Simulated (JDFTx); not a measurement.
# Single-point calculation, with input and output: Na

Na (P6₃/mmc, 2 atoms in the cell), computed with Kohn-Sham DFT of a periodic cell, PBE, PseudoDojo-SR-PBE-0.5-standard, no spin polarisation (JDFTx 1.7.0 (patched build)).

The structure derives from an entry of the Crystallography Open Database.

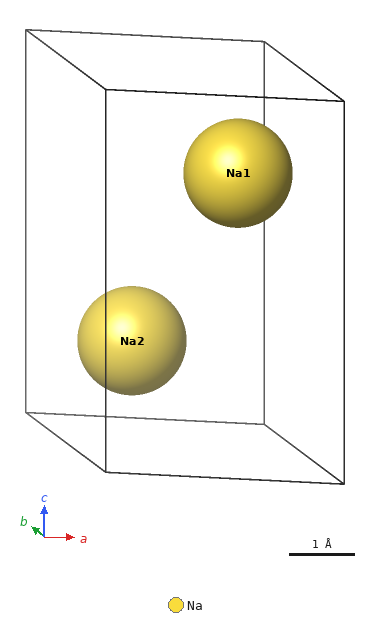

Fig. 1: The structure as given in the input (spheres-only view of the cell of the calculation, seen slightly off an axis; atoms are numbered from 1 in the order of the input).

### Results in brief

```json
{"quantity": "outcome", "value": "converged"}
{"quantity": "space group (tolerance 0.01 Å)", "value": "P6₃/mmc (194)"}
{"quantity": "electrons treated", "value": "18"}
{"quantity": "free energy", "value": "−2487.8856 eV"}
{"quantity": "Fermi energy", "value": "1.553 eV"}
{"quantity": "gap on the k-point mesh", "value": "none (metallic)"}
{"quantity": "pressure", "value": "−0.13 GPa"}
{"quantity": "largest force (length of the vector)", "value": "under 0.001 eV/Å"}
{"quantity": "hardware", "value": "1 thread of Arm Neoverse V1, 24 GiB of memory available, shared host"}
{"quantity": "wall time", "value": "2 min"}
{"quantity": "peak memory", "value": "0.21 GiB"}
```

### The input
```
lattice \
    7.1185983115    -3.5592991557     0.0000000000 \
    0.0000000000     6.1648869771     0.0000000000 \
    0.0000000000     0.0000000000    11.6293745709
coords-type Lattice
ion Na     0.6666666667     0.3333333333     0.7500000000 1
ion Na     0.3333333333     0.6666666667     0.2500000000 1

ion-species pseudo/Na.upf
elec-cutoff 44 352
elec-ex-corr gga-PBE
kpoint-folding 8 8 5
elec-smearing Fermi 0.0018374661
elec-n-bands 15
electronic-SCF nIterations 100 energyDiffThreshold 1e-09
electronic-minimize nIterations 30 energyDiffThreshold 1e-7
converge-empty-states yes
forces-output-coords Cartesian

dump-name run.$VAR
dump End Ecomponents EigStats BandEigs Kpoints Forces Stress
```

Run as:
```bash
jdftx -c 1 -i Na.in -o Na.out
```

### What the program printed
```
*************** JDFTx 1.7.0 (patched build) ***************

Input parsed successfully to the following command list (including defaults):
[... the input with its defaults ...]

---------- Setting up symmetries ----------

Found 24 point-group symmetries of the bravais lattice
Found 24 space-group symmetries with basis
Applied RMS atom displacement 4.10992e-10 bohrs to make symmetries exact.

---------- Initializing the Grid ----------
R =
[       7.1186      -3.5593            0  ]
[            0      6.16489            0  ]
[            0            0      11.6294  ]
unit cell volume = 510.359
G =
[   0.882644   0.509595         -0  ]
[          0    1.01919          0  ]
[          0         -0   0.540286  ]
Minimum fftbox size, Smin = [  64  64  100  ]
Chosen fftbox size, S = [  64  64  100  ]

---------- Initializing tighter grid for wavefunction operations ----------
R =
[       7.1186      -3.5593            0  ]
[            0      6.16489            0  ]
[            0            0      11.6294  ]
unit cell volume = 510.359
G =
[   0.882644   0.509595         -0  ]
[          0    1.01919          0  ]
[          0         -0   0.540286  ]
Minimum fftbox size, Smin = [  44  44  72  ]
Chosen fftbox size, S = [  48  48  72  ]

---------- Exchange Correlation functional ----------
Initalized PBE GGA exchange.
Initalized PBE GGA correlation.

---------- Setting up pseudopotentials ----------
Width of ionic core gaussian charges (only for fluid interactions / plotting) set to 0

Reading pseudopotential file 'pseudo/Na.upf':
  'Na' pseudopotential, 'PBE' functional
  Generated using ONCVPSP code by D. R. Hamann
  9 valence electrons, 3 orbitals, 4 projectors, 1001 radial grid points, with lMax = 1
    2S    l: 0   occupation:  2.0   eigenvalue: -2.085640
    2P    l: 1   occupation:  6.0   eigenvalue: -1.053708
    3S    l: 0   occupation:  1.0   eigenvalue: -0.100838
  Core radius for overlap checks: 1.48 bohrs.

Initialized 1 species with 2 total atoms.

Folded 1 k-points by 8x8x5 to 320 k-points.

---------- Setting up k-points, bands, fillings ----------
Reduced to 30 k-points under symmetry.
Computing the number of bands and number of electrons
Calculating initial fillings.
nElectrons:  18.000000   nBands: 15   nStates: 30

----- Setting up reduced wavefunction bases (one per k-point) -----
average nbasis = 7113.784 , ideal nbasis = 7114.575

---------- Setting up ewald sum ----------
Optimum gaussian width for ewald sums = 2.840297 bohr.
Real space sum over 1521 unit cells with max indices [  6  6  4  ]
Reciprocal space sum over 2057 terms with max indices [  5  5  8  ]

---------- Allocating electronic variables ----------
Initializing wave functions:  linear combination of atomic orbitals
Note: number of bands (15) exceeds available atomic orbitals (10)
Na pseudo-atom occupations:   s ( 2 1 )  p ( 6 )
	FillingsUpdate:  mu: +0.087503537  nElectrons: 18.000000
LCAOMinimize: Iter:   0  F: -91.4021426438712012  |grad|_K:  1.673e-05  alpha:  1.000e+00
	FillingsUpdate:  mu: +0.087512910  nElectrons: 18.000000
LCAOMinimize: Iter:   1  F: -91.4021435183441895  |grad|_K:  7.149e-07  alpha:  9.261e-01  linmin: -2.281e-03  cgtest:  3.622e-02
	FillingsUpdate:  mu: +0.087512733  nElectrons: 18.000000
LCAOMinimize: Iter:   2  F: -91.4021435200577628  |grad|_K:  2.684e-08  alpha:  9.944e-01  linmin:  8.844e-03  cgtest: -3.353e-02
LCAOMinimize: Converged (|Delta F|<1.000000e-06 for 2 iters).

-------- Electronic minimization -----------
Will mix electronic density at each iteration.
	FillingsUpdate:  mu: +0.087512733  nElectrons: 18.000000
	FillingsUpdate:  mu: +0.058101968  nElectrons: 18.000000
SCF: Cycle:  0   F: -91.428030602290661   dF: -2.589e-02   |Residual|: 8.726e-03   |deigs|: 1.074e-01
	FillingsUpdate:  mu: +0.057701887  nElectrons: 18.000000
SCF: Cycle:  1   F: -91.428101000868864   dF: -7.040e-05   |Residual|: 4.662e-03   |deigs|: 7.608e-03
	FillingsUpdate:  mu: +0.057296157  nElectrons: 18.000000
SCF: Cycle:  2   F: -91.428109769350556   dF: -8.768e-06   |Residual|: 2.346e-03   |deigs|: 2.078e-03
	FillingsUpdate:  mu: +0.057102874  nElectrons: 18.000000
SCF: Cycle:  3   F: -91.428109614121666   dF: +1.552e-07   |Residual|: 1.717e-03   |deigs|: 3.636e-04
	FillingsUpdate:  mu: +0.057066120  nElectrons: 18.000000
SCF: Cycle:  4   F: -91.428110299348319   dF: -6.852e-07   |Residual|: 1.361e-04   |deigs|: 9.467e-04
	FillingsUpdate:  mu: +0.057071101  nElectrons: 18.000000
SCF: Cycle:  5   F: -91.428110273546849   dF: +2.580e-08   |Residual|: 3.854e-04   |deigs|: 1.312e-04
	FillingsUpdate:  mu: +0.057070967  nElectrons: 18.000000
SCF: Cycle:  6   F: -91.428110301093113   dF: -2.755e-08   |Residual|: 9.603e-05   |deigs|: 7.340e-05
	FillingsUpdate:  mu: +0.057073588  nElectrons: 18.000000
SCF: Cycle:  7   F: -91.428110305081802   dF: -3.989e-09   |Residual|: 7.528e-05   |deigs|: 4.023e-05
	FillingsUpdate:  mu: +0.057073321  nElectrons: 18.000000
SCF: Cycle:  8   F: -91.428110306170396   dF: -1.089e-09   |Residual|: 3.692e-05   |deigs|: 1.429e-05
	FillingsUpdate:  mu: +0.057073203  nElectrons: 18.000000
SCF: Cycle:  9   F: -91.428110306309023   dF: -1.386e-10   |Residual|: 2.794e-05   |deigs|: 8.502e-06
	FillingsUpdate:  mu: +0.057072830  nElectrons: 18.000000
SCF: Cycle: 10   F: -91.428110306479667   dF: -1.706e-10   |Residual|: 2.502e-06   |deigs|: 8.712e-06
SCF: Converged (|Delta E|<1.000000e-09 for 2 iters).

Setting wave functions to eigenvectors of Hamiltonian
Converging empty states (this may take a while): |deigs|: 1.232e-04

# Stress tensor in Cartesian coordinates [Eh/a0^3]:
[  1.69984e-06            0            0  ]
[            0  1.69984e-06            0  ]
[            0            0  9.83323e-06  ]

# Ionic positions in lattice coordinates:
ion Na   0.666666666666667   0.333333333333333   0.750000000000000 1
ion Na   0.333333333333333   0.666666666666667   0.250000000000000 1

# Forces in Cartesian coordinates:
force Na   0.000000000000000   0.000000000000000   0.000000000000000 1
force Na  -0.000000000000000  -0.000000000000000   0.000000000000000 1

# Energy components:
   Eewald =      -36.8829376263488840
       EH =       40.7980563174907047
     Eloc =     -107.6184041739963817
      Enl =      -29.6034087798888130
      Exc =      -13.7142269124452003
       KE =       55.5930552961384734
-------------------------------------
     Etot =      -91.4278658790501169
       TS =        0.0002444274295554
-------------------------------------
        F =      -91.4281103064796667

IonicMinimize: Iter:   0  F: -91.428110306479667  |grad|_K:        nan
IonicMinimize: None of the convergence criteria satisfied after 0 iterations.

#--- Lowdin population analysis ---
# oxidation-state Na +0.036 +0.036

Dumping 'run.eigStats' ...
	eMin: -1.889470 at state 0 ( [ +0.000000 +0.000000 +0.000000 ] spin 0 )
	HOMO: +0.051560 at state 22 ( [ +0.125000 +0.375000 +0.200000 ] spin 0 )
	mu  : +0.057073
	LUMO: +0.057801 at state 16 ( [ +0.125000 +0.125000 +0.200000 ] spin 0 )
	eMax: +0.450299 at state 3 ( [ +0.000000 +0.125000 +0.000000 ] spin 0 )
	HOMO-LUMO gap: +0.006240
	Optical gap  : +0.028411 at state 11 ( [ +0.000000 +0.375000 +0.400000 ] spin 0 )
Done!
```
